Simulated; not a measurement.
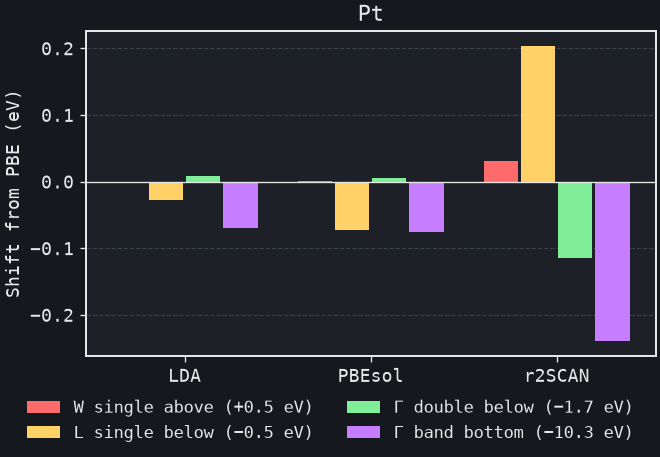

Levels near the Fermi level of fcc Pt, space group Fm-3m, 1 atom in the primitive cell (cubic a = 3.922 Å), a metal, by four methods on one cell, as shifts from PBE. Each level is counted from the Fermi level of its run and named by k point, degeneracy (spin aside) and side; the legend gives its PBE energy; the band bottom is the lowest valence level above the core-like shells. The cell is at 10 GPa in PBE.

**Which method departs most from PBE, and how?**

r2SCAN: it moves W single above by +0.03 eV, L single below by +0.20 eV, Γ double below by −0.11 eV and Γ band bottom by −0.24 eV. At these levels the other methods stay within 0.08 eV of PBE.

**How does the occupied bandwidth compare?**

The Fermi level lies 10.33 eV (LDA), 10.26 eV (PBE), 10.34 eV (PBEsol) and 10.50 eV (r2SCAN) above the band bottom.

```csv
method,W single above (eV),L single below (eV),Γ double below (eV),Γ band bottom (eV)
LDA,0.48,−0.54,−1.65,−10.33
PBE,0.48,−0.52,−1.66,−10.26
PBEsol,0.49,−0.59,−1.65,−10.34
r2SCAN,0.52,−0.31,−1.77,−10.50
```

Settings. LDA: all-electron LAPW, 12×12×12 k mesh, Fermi-Dirac smearing of 0.05 eV. PBE: all-electron LAPW, 12×12×12 k mesh, Fermi-Dirac smearing of 0.05 eV. PBEsol: all-electron LAPW, 12×12×12 k mesh, Fermi-Dirac smearing of 0.05 eV. r2SCAN: all-electron LAPW, 12×12×12 k mesh, Fermi-Dirac smearing of 0.05 eV. No run carries moments or holds spin-orbit coupling.

Spin-orbit coupling is left out, which matters for Pt. The Fermi levels are those of this mesh and smearing.

Wall time of the runs: PBE single point, 7.9 s; PBEsol single point, 11 s; LDA band structure, 11 s; r2SCAN band structure, 15 s. They ran on one thread of various AMD EPYC and Arm Neoverse processors. Launch command of the longest: `dft run input.yaml --threads 1 --pin off --max-ram 3072MiB --backend cpu --events-out ev --progress --plain --runs-dir out`. The times give a sense of scale, and aren't a controlled comparison. The hosts were shared, so the times are rough. The program was a development build.
